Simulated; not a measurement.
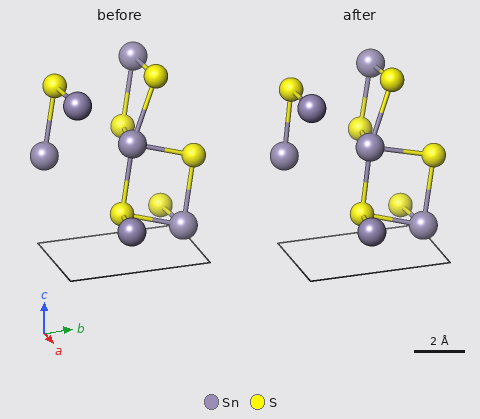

The structure of a slab of composition SnS (cut from the Cmcm phase) before (left) and after (right) a constrained relaxation, at one scale.

The picture is a ball-and-stick view of the cell of the calculation, outlined in the plane, without the vacuum, seen slightly off an axis.

Case: clean slab, lower half held. The slab is the (1 1 1) face of SnS. 6 atoms are held fixed.

These are results of an electronic-structure code, DFT PBE, scalar-relativistic, plane waves, PAW, not measurements.

Input
```yaml
crystal:
  lattice:
    - [5.8246034449, 0.0, 0.0]
    - [-1.4558275064, 6.0865739271, 0.0]
    - [0.0, 0.0, 23.3436609394]
  atoms:
    - { symbol: Sn, position: [0.6004325581, 0.901153129, 0.3641245485] }
    - { symbol: S, position: [0.0894056911, 0.857035864, 0.3669588393] }
    - { symbol: S, position: [0.4967618705, 0.4863782728, 0.390771544] }
    - { symbol: Sn, position: [0.9857350034, 0.4422610079, 0.3936058348] }
    - { symbol: Sn, position: [0.1291550786, 0.0156245079, 0.4852593568] }
    - { symbol: S, position: [0.6181282116, 0.971507243, 0.4880936476] }
    - { symbol: S, position: [0.025484391, 0.6008496518, 0.5119063524] }
    - { symbol: Sn, position: [0.5144575239, 0.5567323869, 0.5147406432] }
    - { symbol: Sn, position: [0.6578775991, 0.1300958869, 0.6063941652] }
    - { symbol: S, position: [0.1468507321, 0.0859786219, 0.609228456] }
    - { symbol: S, position: [0.5542069115, 0.7153210308, 0.6330411607] }
    - { symbol: Sn, position: [0.0431800444, 0.6712037658, 0.6358754515] }
basis:
  ecutwfc: 420
kpoints:
  mp_grid: { grid: [5, 5, 1] }
hamiltonian:
  xc: pbe
scf:
  occupations: { method: gaussian, width: 0.05 }
output:
  forces: true
  eigenvalues: true
  write_density: true
  write_potential: true
  elf: true
  volumetric_format: npy
relax:
  adjacent_minimum: "off"
  f_tol: 0.03
  max_steps: 70
  constraints: [{ sites: [0, 1, 2, 3, 4, 5] }]
efield:
  axis: 3
  dipole_correction: true
  ramp_width: 0.04
```

Launched with:
```bash
dft run input.yaml --threads 2 --pin off --max-ram 5120MiB --backend cpu --events-out ev --progress --plain --runs-dir out
```

Describe what moved and what it gained.

Answer. Over 6 geometry steps the energy falls by 0.190 eV per cell of the calculation. Largest force component left free by the constraints: 0.66 eV/Å at the start, 0.0056 eV/Å at the end. The largest move is that of Sn12, 0.33 Å at 43° to the normal (−c side). By element the largest moves are Sn 0.33 Å, S 0.22 Å. The cell stays as it was. Some distances before and after: S11–Sn12 2.925 → 2.692 Å, S11–Sn12 (another image) 2.925 → 3.157 Å, S6–Sn9 2.925 → 2.747 Å, Sn5–S10 2.925 → 2.767 Å. Bond angles that change, for instance: S7–Sn12–S11 89.5° → 94.6°, Sn9–S10–Sn12 95.4° → 90.8°, S10–Sn12–S11 84.6° → 88.3°.

A run of the PBE relaxation behind this (12 atoms in its input) took 2.8 min on 2 threads of Intel Xeon 6975P-C (Granite Rapids), with a peak memory of 1.4 GiB. The host was shared, so the time is rough. The program was a development build.
